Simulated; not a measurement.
System: AlN, space group P6_3mc (No. 186).

Input of the run:
```
crystal:
  lattice:
    - [3.1137914568, 0.0, 0.0]
    - [-1.5568957284, 2.6966225037, 0.0]
    - [0.0, 0.0, 4.9834931641]
  atoms:
    - { symbol: Al, position: [0.3333333333, 0.6666666667, -0.0009939505] }
    - { symbol: Al, position: [0.6666666667, 0.3333333333, 0.4990060495] }
    - { symbol: "N", position: [0.3333333333, 0.6666666667, 0.3809939505] }
    - { symbol: "N", position: [0.6666666667, 0.3333333333, 0.8809939505] }
basis:
  ecutwfc: 420
kpoints:
  mp_grid: { grid: [12, 12, 6] }
hamiltonian:
  xc: pbesol
scf:
  occupations: { method: fixed }
output:
  forces: true
  stress: true
  eigenvalues: true
  polarization: {}
elastic:
  mode: relaxed_ion
  stencil: two_point
```

Run as:
```bash
dft run input.yaml --threads 1 --pin off --max-ram 4096MiB --backend cpu --events-out ev --progress --plain --runs-dir out
```

Method: proper piezoelectric stress tensor of an insulator from Berry phases at small strains, Voigt columns xx yy zz yz xz xy, Cartesian axes of the cell vectors; plane waves with PAW datasets, Γ-centred k mesh. Level: PBEsol, no spin polarisation.

wave cutoff 420 eV; k mesh 12×12×6; occupations fixed; pressure 0 GPa; ions relaxed; strain amplitude 0.002.

What does the calculation give for the piezoelectric tensor e in Voigt notation?

The largest component is e33 = 1.61 C/m². Five components exceed 1 % of the largest: e15 = −0.35, e24 = −0.35, e31 = −0.64, e32 = −0.64, e33 = 1.61 C/m².

```tsv
	xx	yy	zz	yz	xz	xy
x	0.00	0.00	0.00	0.00	-0.35	0.00
y	0.00	0.00	0.00	-0.35	0.00	0.00
z	-0.64	-0.64	1.61	0.00	0.00	0.00
```

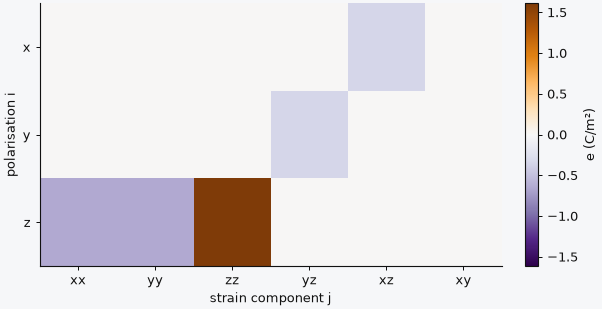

Time and hardware: the PBEsol elastic-constant run behind this (4 atoms in its input) took 3.5 min on one thread of Arm Neoverse V2, with a peak memory of 0.46 GiB. The host was shared with other jobs. The program was a development build.
